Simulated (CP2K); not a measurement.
**A series of single points on Sr3SnO**

System: Sr3SnO (Pm-3m, 5 atoms in the cell).
Method: Kohn-Sham DFT of a periodic cell, LDA, GTH-PADE with UZH-TZVP basis, no spin polarisation (CP2K 2026.2).

The 6 runs differ only in the geometry, by an even scaling of the cell at fixed fractional positions. The structure derives from an entry of the Crystallography Open Database.

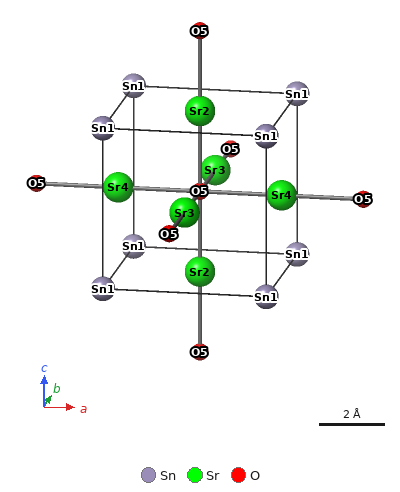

Figure 1. The structure of run 4 (ball-and-stick view of the cell of the calculation, seen slightly off an axis; bonded neighbours outside the cell are drawn too; atoms are numbered from 1 in the order of the input).

**Input of run 4**
```
&GLOBAL
  PROJECT sr3sno_eos
  RUN_TYPE ENERGY_FORCE
  PRINT_LEVEL LOW
&END GLOBAL
&FORCE_EVAL
  METHOD QS
  STRESS_TENSOR ANALYTICAL
  &DFT
    BASIS_SET_FILE_NAME BASIS_MOLOPT_UZH
    POTENTIAL_FILE_NAME GTH_POTENTIALS
    WFN_RESTART_FILE_NAME previous-RESTART.kp
    &MGRID
      CUTOFF 600
      REL_CUTOFF 60
      NGRIDS 5
    &END MGRID
    &QS
      METHOD GPW
      EPS_DEFAULT 1.0E-10
    &END QS
    &KPOINTS
      SCHEME MONKHORST-PACK 5 5 5
      GAMMA_CENTERED T
      SYMMETRY T
      SYMMETRY_BACKEND SPGLIB
    &END KPOINTS
    &SCF
      SCF_GUESS RESTART
      EPS_SCF 1.0E-6
      MAX_SCF 100
      ADDED_MOS 16
      CHOLESKY OFF
      EPS_EIGVAL 1.0E-7
      &DIAGONALIZATION ON
        ALGORITHM STANDARD
      &END DIAGONALIZATION
      &MIXING ON
        METHOD BROYDEN_MIXING
        ALPHA 0.4
        BETA 1.5
        NBUFFER 8
      &END MIXING
      &SMEAR ON
        METHOD FERMI_DIRAC
        ELECTRONIC_TEMPERATURE [K] 300.557
      &END SMEAR
    &END SCF
    &XC
      &XC_FUNCTIONAL
        &LDA_X
        &END LDA_X
        &LDA_C_PW
        &END LDA_C_PW
      &END XC_FUNCTIONAL
    &END XC
    &PRINT
      &KPOINTS ON
      &END KPOINTS
      &MULLIKEN ON
      &END MULLIKEN
      &MO ON
        ENERGIES T
        OCCUPATION_NUMBERS T
        &EACH
          QS_SCF 0
        &END EACH
        ADD_LAST NUMERIC
      &END MO
    &END PRINT
  &END DFT
  &SUBSYS
    &CELL
      A 5.1539082729 0.0000000000 0.0000000000
      B 0.0000000000 5.1539082729 0.0000000000
      C 0.0000000000 0.0000000000 5.1539082729
      PERIODIC XYZ
    &END CELL
    &COORD
      Sn  0.0000000000 0.0000000000 0.0000000000
      Sr  2.5769541364 2.5769541364 0.0000000000
      Sr  2.5769541364 0.0000000000 2.5769541364
      Sr  0.0000000000 2.5769541364 2.5769541364
      O   2.5769541364 2.5769541364 2.5769541364
    &END COORD
    &KIND Sn
      BASIS_SET TZVP-MOLOPT-PBE-GTH-q4
      POTENTIAL GTH-PADE-q4
    &END KIND
    &KIND Sr
      BASIS_SET TZVP-MOLOPT-PBE-GTH-q10
      POTENTIAL GTH-PADE-q10
    &END KIND
    &KIND O
      BASIS_SET TZVP-MOLOPT-PBE-GTH-q6
      POTENTIAL GTH-PADE-q6
    &END KIND
    &PRINT
      &ATOMIC_COORDINATES ON
      &END ATOMIC_COORDINATES
      &CELL ON
      &END CELL
    &END PRINT
  &END SUBSYS
  &PRINT
    &FORCES ON
    &END FORCES
    &STRESS_TENSOR ON
    &END STRESS_TENSOR
  &END PRINT
&END FORCE_EVAL
```

Command:
```bash
OMP_NUM_THREADS=2 cp2k.psmp -i sr3sno_eos.inp -o sr3sno_eos.out
```

Lattice vectors (Å) and fractional positions of run 4:
```
   5.153908    0.000000    0.000000
   0.000000    5.153908    0.000000
   0.000000    0.000000    5.153908
Sn  0.000000  0.000000  0.000000
Sr  0.500000  0.500000  0.000000
Sr  0.500000  0.000000  0.500000
Sr  0.000000  0.500000  0.500000
O   0.500000  0.500000  0.500000
```

Run 3 differs from it as follows:
```diff
-      A 5.1539082729 0.0000000000 0.0000000000
-      B 0.0000000000 5.1539082729 0.0000000000
-      C 0.0000000000 0.0000000000 5.1539082729
+      A 5.0856365485 0.0000000000 0.0000000000
+      B 0.0000000000 5.0856365485 0.0000000000
+      C 0.0000000000 0.0000000000 5.0856365485
-      Sr  2.5769541364 2.5769541364 0.0000000000
-      Sr  2.5769541364 0.0000000000 2.5769541364
-      Sr  0.0000000000 2.5769541364 2.5769541364
-      O   2.5769541364 2.5769541364 2.5769541364
+      Sr  2.5428182743 2.5428182743 0.0000000000
+      Sr  2.5428182743 0.0000000000 2.5428182743
+      Sr  0.0000000000 2.5428182743 2.5428182743
+      O   2.5428182743 2.5428182743 2.5428182743
```

**Results, with one run withheld**

| run | volume per atom (Å³) | free energy per atom, from the lowest run given (meV) | pressure (GPa) |
| --- | --- | --- | --- |
| 1 | 25.233 | 0.41 | 0.71 |
| 2 | 25.770 | 0.00 | −0.44 |
| 3 | 26.307 | ? | ? |
| 4 | 27.380 | 19.23 | −3.22 |
| 5 | 27.917 | 31.11 | −3.95 |
| 6 | 28.454 | 45.47 | −4.60 |

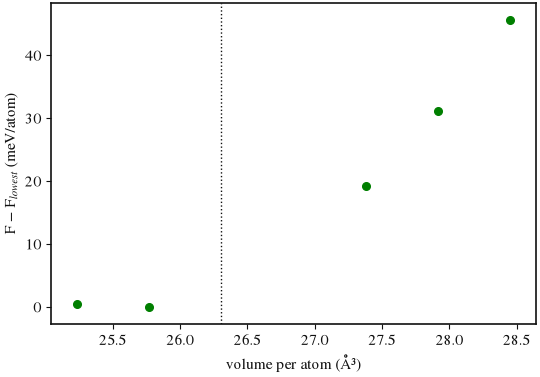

Figure 2. Free energy per atom of the runs given; the dotted line marks run 3.

What should run 3 give?

A cubic polynomial in V^(−2/3) (the Birch–Murnaghan form), fitted to the 5 runs given, misses them by at most 0.06 meV per atom. With x = V^(−2/3) − 0.11138 Å⁻², it reads F = 10.681 − 5620.1 x + 7.1315e+05 x² + 1.6647e+06 x³ (meV per atom). At run 3 it gives 3.28 meV per atom, and the run itself gives 3.25. The slope of the fit gives a pressure −dF/dV of −1.48 GPa there, and the run prints −1.48 GPa. The fit has its minimum at 25.553 Å³ per atom, where V d²F/dV² gives 54.2 GPa: the bulk modulus at this level, since symmetry fixes the shape and the positions.

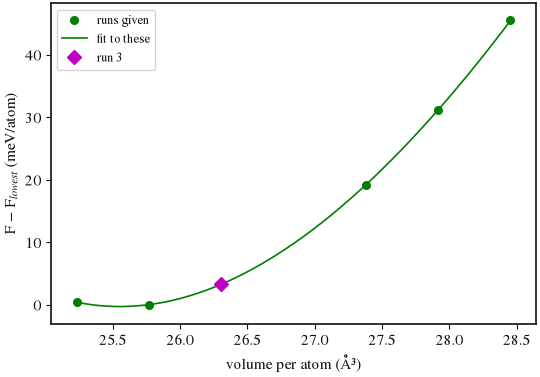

Figure 3. The fit and the withheld run.

**Some lines of the output (run 3)**
```
[...]
 CELL| Volume [angstrom^3]:                                           131.533373
 CELL_REF| Volume [angstrom^3]:                                       131.533373
                        Smear method:                                FERMI_DIRAC
  Step     Update method      Time    Convergence         Total energy    Change
  Fermi energy:                                                 0.25604219504074
  Total energy:                                              -112.00877210892310
  Total energy (extrapolated to T->0):                       -112.00875078329875
 MO| E(Fermi):            0.256042 a.u.          6.967262 eV
 MO| Band gap:            0.081800 a.u.          2.225889 eV
 MO| Band gap:            0.090771 a.u.          2.470011 eV
 MO| Band gap:            0.100731 a.u.          2.741030 eV
 MO| Band gap:            0.090791 a.u.          2.470540 eV
 MO| Band gap:            0.079210 a.u.          2.155416 eV
 MO| Band gap:            0.080487 a.u.          2.190168 eV
```

Time and hardware: 6 timed runs behind this (LDA single point; inputs of 5 atoms) took 14 to 27 s of wall time each (median 21 s), on 2 threads of Arm Neoverse V1. The hosts were shared with other jobs, which can slow a run.
